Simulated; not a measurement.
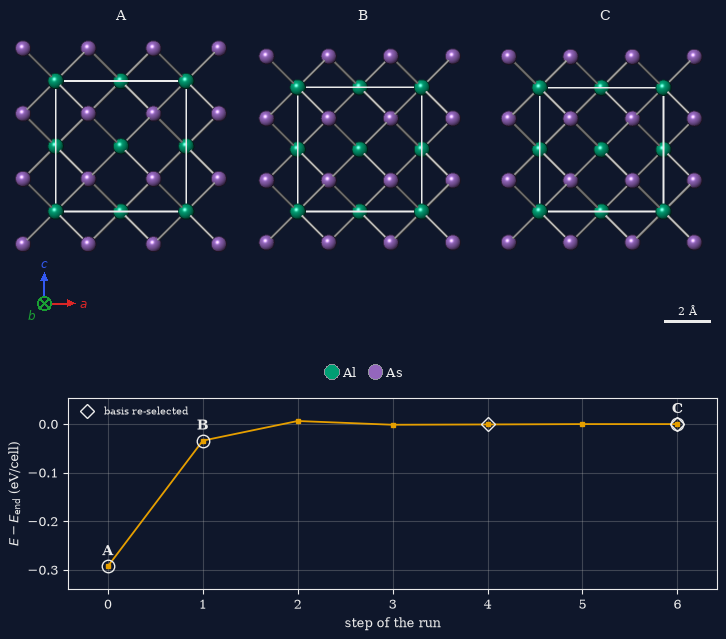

Frames of a relaxation of a crystal of AlAs (set up in F-43m), marked on the history of the run. The picture is a ball-and-stick view of the conventional cell (4 times the calculation's cell), seen along the b axis. Lengths and directions refer to the drawn axes.

Case: relaxed at 16 GPa.

Level of theory: DFT PBEsol, scalar-relativistic, plane waves, PAW.

Input
```yaml
crystal:
  lattice:
    - [0.0, 2.8372982424, 2.8372982424]
    - [2.8372982424, 0.0, 2.8372982424]
    - [2.8372982424, 2.8372982424, 0.0]
  atoms:
    - { symbol: Al, position: [0.0, 0.0, 0.0] }
    - { symbol: As, position: [0.75, 0.75, 0.75] }
basis:
  ecutwfc: 420
kpoints:
  mp_grid: { grid: [8, 8, 8] }
hamiltonian:
  xc: pbesol
scf:
  occupations: { method: fixed }
output:
  forces: true
  stress: true
  eigenvalues: true
relax:
  adjacent_minimum: "off"
  f_tol: 0.001
  max_steps: 60
  cell: { stress_tol: 0.02, p_target: 16.0 }
```

Command:
```bash
dft run input.yaml --threads 1 --pin off --max-ram 3072MiB --backend cpu --events-out ev --progress --plain --runs-dir out
```

What happens along the run?

Answer. The atoms keep their places relative to the cell (all moves are under 0.005 Å). Cell: a = b = c 5.675 → 5.382 Å (−5.2 %). Volume −14.7 %. Among the contacts that change: Al1–As2 2.457 → 2.330 Å. The space group stays F-43m (No. 216). Over 4 accepted moves (6 points after the start) the energy rises by 0.292 eV per cell of the calculation. With the target pressure of 16 GPa, the enthalpy E + pV changes by −0.378 eV per cell of the calculation. All forces vanish by symmetry, so only the cell relaxes. The pressure goes from 0.00 to 16.00 GPa. The SCF was repeated twice at an unchanged geometry on a basis and grid sized afresh for the cell, which shifted the energy by 0.7 meV per cell of the calculation at most. Energy changes below include the shifts from bases selected anew. From step 0 to 1: volume −13.9 %, energy +0.258 eV per cell of the calculation. From step 1 to 6: volume −0.9 %, energy +34.0 meV per cell of the calculation.

```json
{"step": "0", "E − E(0), meV/atom": "0.00", "pressure, GPa": "0.00", "volume, Å³/atom": "22.841", "note": ""}
{"step": "1", "E − E(0), meV/atom": "129.12", "pressure, GPa": "14.86", "volume, Å³/atom": "19.661", "note": ""}
{"step": "2", "E − E(0), meV/atom": "149.32", "pressure, GPa": "16.26", "volume, Å³/atom": "19.452", "note": ""}
{"step": "3", "E − E(0), meV/atom": "145.45", "pressure, GPa": "16.00", "volume, Å³/atom": "19.491", "note": ""}
{"step": "4", "E − E(0), meV/atom": "145.78", "pressure, GPa": "15.97", "volume, Å³/atom": "19.491", "note": "same geometry, new basis"}
{"step": "5", "E − E(0), meV/atom": "146.14", "pressure, GPa": "16.00", "volume, Å³/atom": "19.487", "note": ""}
{"step": "6", "E − E(0), meV/atom": "146.14", "pressure, GPa": "16.00", "volume, Å³/atom": "19.487", "note": "same geometry, new basis"}
```

Timing: the PBEsol cell relaxation behind this (2 atoms in its input) took 16 s (wall time) on one thread of Intel Xeon Platinum 8259CL (Skylake/Cascade Lake), with a peak memory of 0.37 GiB. The host was shared, and the program was a development build.
